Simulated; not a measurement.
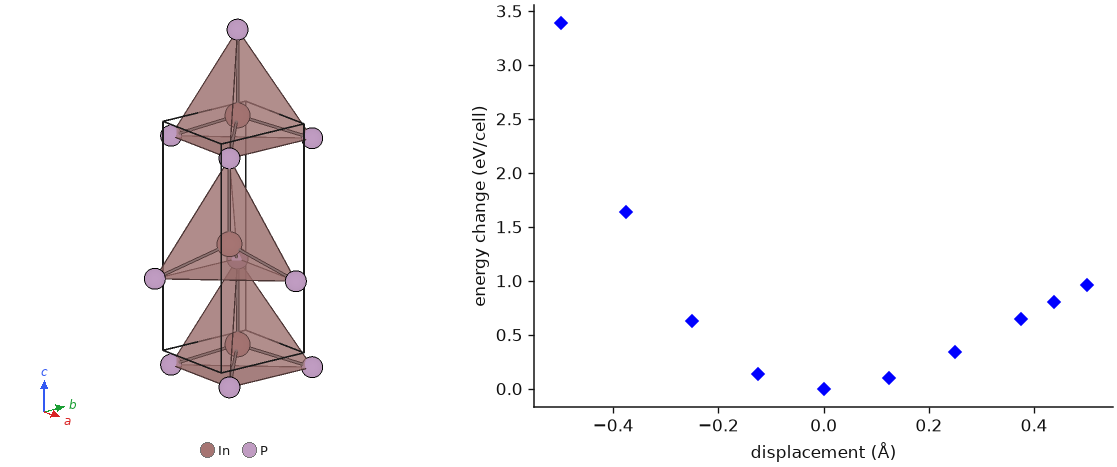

The plot gives the computed energy change against displacement for InP, space group P6_3mc (No. 186). The cell is drawn beside the plot.

The given structure:
```
CELL_PARAMETERS angstrom
4.16811 0.00000 0.00000
-2.08406 3.60969 0.00000
0.00000 0.00000 6.83999
ATOMIC_POSITIONS crystal
In 0.66667 0.33333 0.50020
In 0.33333 0.66667 0.00020
P 0.66667 0.33333 0.87480
P 0.33333 0.66667 0.37480
```

Calculation: all atoms of one element of a crystal moved along a line, all else fixed, by plane-wave density functional theory with PAW datasets, free energies less that of the undisturbed cell, pressure positive in compression; scalar-relativistic. Level: PBEsol, no spin polarisation.

```csv
setting,value
wave cutoff,420 eV
k mesh,12×12×6
occupations,Gaussian
smearing width,0.05 eV
k shift,"(0, 0, 0) (mesh steps)"
start,as given
moved element,P
direction,"(0, 0, 1) (Cartesian unit vector)"
```

From this curve and the settings, what does the calculation give for the force along the direction (sum over moved atoms), pressure and gap on the k mesh at the same points?

The force along the direction (sum over moved atoms) goes from 17.8 eV/Å at displacement −0.5000 Å to −2.3 eV/Å at 0.5000 Å, not monotonically, with a low of −2.5 eV/Å at 0.3750 Å, and changes sign near 0.00 Å. The pressure goes from 9.8 GPa at displacement −0.5000 Å to 2.1 GPa at 0.5000 Å, not monotonically, with a low of −0.9 GPa at 0.0000 Å, and changes sign near −0.17 Å and 0.20 Å. The gap on the k mesh is zero at displacement 0.5000 Å and open elsewhere, at most 0.561 eV at 0.0000 Å.

| displacement (Å) | force along the direction (sum over moved atoms) (eV/Å) | pressure (GPa) | gap on the k mesh (eV) |
| --- | --- | --- | --- |
| −0.5000 | 17.8 | 9.8 | 0.198 |
| −0.3750 | 10.7 | 4.2 | 0.235 |
| −0.2500 | 5.7 | 1.0 | 0.311 |
| −0.1250 | 2.3 | −0.5 | 0.421 |
| 0.0000 | 0.0 | −0.9 | 0.561 |
| 0.1250 | −1.5 | −0.5 | 0.504 |
| 0.2500 | −2.3 | 0.3 | 0.412 |
| 0.3750 | −2.5 | 1.2 | 0.171 |
| 0.4375 | −2.5 | 1.7 | 0.076 |
| 0.5000 | −2.3 | 2.1 | 0.000 |

Caveats: gap closes along the scan on a mesh chosen for the insulator; reference crystal is not relaxed.

Cost: 10 of the runs behind this (PBEsol single point; inputs of 4 atoms) needed 32 to 45 s of wall time each (median 34 s), on one thread of AMD EPYC (Zen 3). Launch command: `dft run input.yaml --threads 1 --pin off --max-ram 2560MiB --backend cpu --events-out ev --progress --plain --runs-dir out`. The hosts were shared, so the times are rough. The program was a development build.
